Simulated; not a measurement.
# A series of single points on TaSe2

System: TaSe2 (3 atoms in the cell).
Method: Kohn-Sham DFT of a periodic cell, LDA, built-in PAW, no spin polarisation.

The 6 runs differ only in the geometry, by an even scaling of the cell at fixed fractional positions. The structure derives from a Materials Project entry.

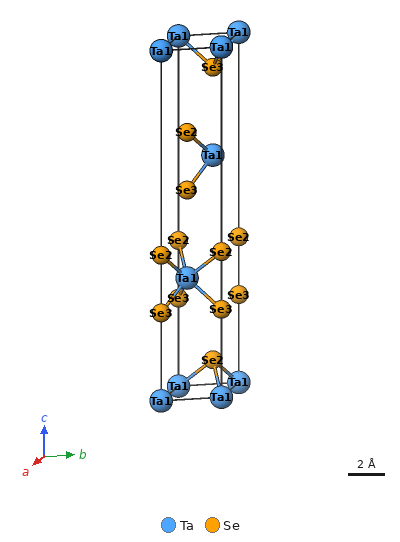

Figure 1. The structure of run 4 (ball-and-stick view of the cell 3 times as large as that of the calculation, set on its symmetry axes, seen slightly off an axis; atoms are numbered from 1 in the order of the input).

### Input of run 4
```yaml
crystal:
  lattice:
    - [1.7474004508, 1.0088621207, 6.7839000838]
    - [-1.7474004508, 1.0088621207, 6.7839000838]
    - [0.0, -2.0177242413, 6.7839000838]
  atoms:
    - { symbol: Ta, position: [0.99993793, 0.99993793, 0.99993793] }
    - { symbol: Se, position: [0.58417106, 0.58417106, 0.58417106] }
    - { symbol: Se, position: [0.74889101, 0.74889101, 0.74889101] }
hamiltonian:
  xc: lda
  pseudopotentials: { kind: paw }
kpoints:
  mp_grid: { grid: [9, 9, 9] }
scf:
  occupations: { method: fermi_dirac, width: 0.05 }
output:
  forces: true
  stress: true
  eigenvalues: true
```

Command:
```bash
dft run input.yaml --threads 2 --pin off --max-ram 5632MiB --backend cpu --events-out ev --progress --plain --runs-dir out
```

Lattice vectors (Å) and fractional positions of run 4:
```
   1.747400    1.008862    6.783900
  -1.747400    1.008862    6.783900
   0.000000   -2.017724    6.783900
Ta  0.999938  0.999938  0.999938
Se  0.584171  0.584171  0.584171
Se  0.748891  0.748891  0.748891
```

Run 5 differs from it as follows:
```diff
-    - [1.7474004508, 1.0088621207, 6.7839000838]
-    - [-1.7474004508, 1.0088621207, 6.7839000838]
-    - [0.0, -2.0177242413, 6.7839000838]
+    - [1.758747525, 1.015413357, 6.8279526174]
+    - [-1.758747525, 1.015413357, 6.8279526174]
+    - [0.0, -2.0308267139, 6.8279526174]
```

### Results, with one run withheld

```csv
run,volume per atom (Å³),"free energy per atom, from the lowest run given (meV)",pressure (GPa)
1,22.043,0.00,1.16
2,22.981,7.31,−3.48
3,23.449,20.44,−5.45
4,23.918,38.99,−7.20
5,24.387,?,?
6,24.856,90.17,−10.17
```

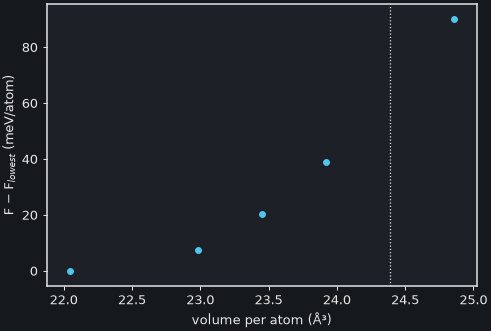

Figure 2. Free energy per atom of the runs given; the dotted line marks run 5.

Estimate the energy of run 5 from the others.

A cubic polynomial in V^(−2/3) (the Birch–Murnaghan form), fitted to the 5 runs given, misses them by at most 0.01 meV per atom. With x = V^(−2/3) − 0.12217 Å⁻², it reads F = 19.392 − 9561.1 x + 1.1254e+06 x² + 1.7809e+06 x³ (meV per atom). At run 5 it gives 62.42 meV per atom, and the run itself gives 62.41. The slope of the fit gives a pressure −dF/dV of −8.77 GPa there, and the run prints −8.77 GPa. The fit has its minimum at 22.259 Å³ per atom, where V d²F/dV² gives 117 GPa. Cell shape and fractional positions are held, so this is the stiffness under even scaling; the relaxed bulk modulus wasn't computed and can be far lower in a crystal of layers, chains or molecules like this one.

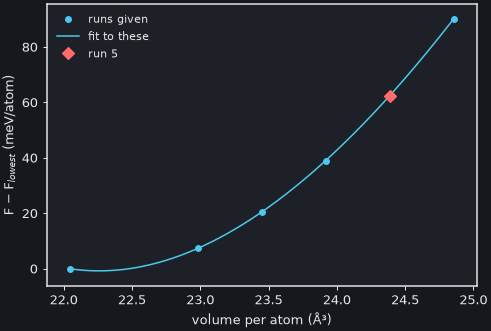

Figure 3. The fit and the withheld run.

### Output, shortened to warnings, some set-up lines, iterations and results (run 5)
```
Basis set: ecut = 420 eV, 1415 PW (Γ), FFT grids on a1−a3, a2−a3, a3
Symmetry: 6 space group operations
k-points: 85 of 729 (time reversal used)
Initial density: superposition of atomic densities (neutral atoms: chi_scale 0, normalization atom), corrected by the library's trained network
[...]
SCF iter   1: F=—  HF=-20451.425146 eV  |F-HF|=—  |Δ(HF+E_count)|=         —  Δρ=5.27e-3  dr2=8.49e-3  ethr=1.77e-3  ⟨swp⟩=5.9  Hψ=9482  notcnv=0
SCF iter   2: F=—  HF=-20451.426451 eV  |F-HF|=—  |Δ(HF+E_count)|=   1.30e-3  Δρ=8.69e-4  dr2=5.07e-4  ethr=1.89e-5  ⟨swp⟩=2.2  Hψ=4992  notcnv=0
SCF iter   3: F=—  HF=-20451.426354 eV  |F-HF|=—  |Δ(HF+E_count)|=   9.70e-5  Δρ=3.68e-4  dr2=1.57e-4  ethr=1.13e-6  ⟨swp⟩=2.0  Hψ=4125  notcnv=0
SCF iter   4: F=—  HF=-20451.426303 eV  |F-HF|=—  |Δ(HF+E_count)|=   5.06e-5  Δρ=2.04e-4  dr2=2.05e-5  ethr=3.48e-7  ⟨swp⟩=2.0  Hψ=4131  notcnv=0
SCF iter   5: F=—  HF=-20451.426302 eV  |F-HF|=—  |Δ(HF+E_count)|=   6.57e-7  Δρ=5.99e-5  dr2=1.70e-6  ethr=4.55e-8  ⟨swp⟩=2.0  Hψ=2957  notcnv=0
SCF iter   6: F=—  HF=-20451.426302 eV  |F-HF|=—  |Δ(HF+E_count)|=   1.67e-7  Δρ=1.85e-5  dr2=1.78e-7  ethr=3.77e-9  ⟨swp⟩=2.0  Hψ=2857  notcnv=0
SCF iter   7: F=-20451.426302 eV  HF=-20451.426302 eV  |F-HF|=4.09e-9  |Δ(HF+E_count)|=   4.46e-9  Δρ=2.95e-6  dr2=1.01e-8  ethr=2.22e-10  ⟨swp⟩=4.0  Hψ=7816  notcnv=0
SCF 1 converged in 7 iterations: F = -20451.426302 eV  dr2 = 1.01e-8
SCF converged after 7 iterations
Free energy (F): -20451.426302 eV
Harris-Foulkes:  -20451.426302 eV  (|F-HF|=4.09e-9)
Internal energy: -20451.403456 eV  (E = F + TS)
E sigma→0 (E₀):  -20451.414879 eV
Entropy (-TS):   -0.022846 eV (-7.615 meV/atom)
Fermi energy:    9.197964 eV
--- Per-component energies (eV) ---
  E_band       = -960.208263
  E_kinetic    = 601.291477
  E_local      = -6159.286469  (includes V_loc(G=0)·N_el)
  E_nonlocal   = -1158.632981
  E_hartree    = 2923.632720
  E_xc         = -422.909110
  E_vxc        = -399.657623  (∫ρ·V_xc dr)
  E_paw        = -11802.623121  (= ΣΔE_a)
  E_vpaw       = 308.812202  (= ΣTr[D̂ρ^β])
  E_aug_tail   = -0.001058  (compensation charges beyond the density's cutoff)
  E_ewald      = -4437.568541
  E_core_change = 4.693627  (= ΣΔE_core)
  E_smearing   = -0.022846  (= −TS)
  E_closure    = 0.000000  (closes the sum)
  Σ components = -20451.426302   (vs F -20451.426302, Δ=0.00e0)
--- Forces (eV/Å), atoms counted from 1 ---
  atom   1  Ta     0.00000000    -0.00000000    -0.00743844
  atom   2  Se     0.00000000     0.00000000     0.90200492
  atom   3  Se    -0.00000000    -0.00000000    -0.89455148
  max |Σ_I F_I| component: 1.50e-5 eV/Å
--- Stress (GPa, compression-positive) ---
       -8.924878       0.000000       0.000000
        0.000000      -8.924878       0.000000
        0.000000       0.000000      -8.456866
  P = ⅓ Tr σ = -8.7689 GPa (-87.689 kbar)
```

Notes: Spin–orbit coupling is left out, which matters for Ta.

Timing: 6 timed runs behind this (LDA single point; inputs of 3 atoms) took 5.8 to 7.1 s of wall time each (median 6.3 s), on 2 threads of AMD EPYC 7R43 (Zen 3). The hosts were shared, so the times are rough. The program was a development build.
